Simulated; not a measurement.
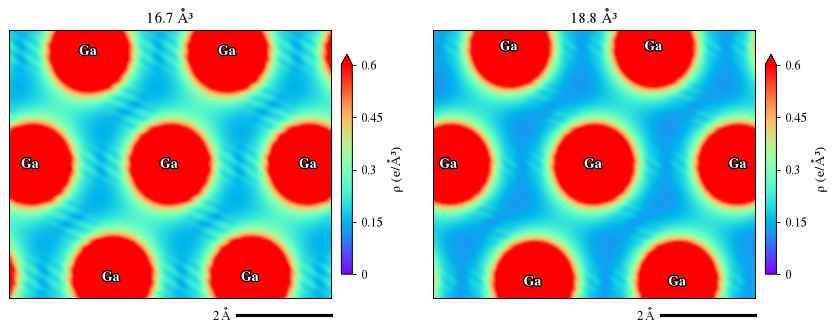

Ga. The valence pseudo-density of cells scaled evenly to different volumes (given per atom above each panel), on the (010) plane of each (indices in the axes of the cell below), at one length scale and on one colour scale.

A structure from a database of computed crystals, not necessarily the ambient phase.

All numbers below come from Kohn-Sham DFT of a periodic cell, LDA, built-in PAW.

The largest cell:

```
Ga
1.0
    -1.41155    1.41155    2.35655
     1.41155   -1.41155    2.35655
     1.41155    1.41155   -2.35655
Ga
1
Cartesian
  0.0000 0.0000 0.0000
```

| volume (Å³/atom) | Ga–Ga contact in the plane (Å) | ρ at its midpoint (e/Å³) | pressure (GPa) | 
| --- | --- | --- | --- |
| 16.66 | 2.712 | 0.254 | 1.6 | 
| 17.36 | 2.750 | ? | ? | 
| 18.78 | 2.823 | 0.212 | −5.0 | 

What values belong in the row with question marks?

Over the known rows ln ρ falls by 1.63 per Å of Ga–Ga distance (the line through the two), which gives 0.239 e/Å³ at 2.750 Å; the calculation gives 0.238 e/Å³. For the pressure, a straight line in volume between the neighbouring rows gives −0.6 GPa; the calculation gives −1.2, lower because pressure rises ever faster on compression.

Timing: 3 timed runs behind this (LDA single point) needed 1.7 to 2 s of wall time each, on 2 threads of Arm Neoverse V1. Launch command: `dft run input.yaml --threads 2 --pin off --max-ram 5632MiB --backend cpu --events-out ev --progress --plain --runs-dir out`. The hosts were shared, and the program was a development build.
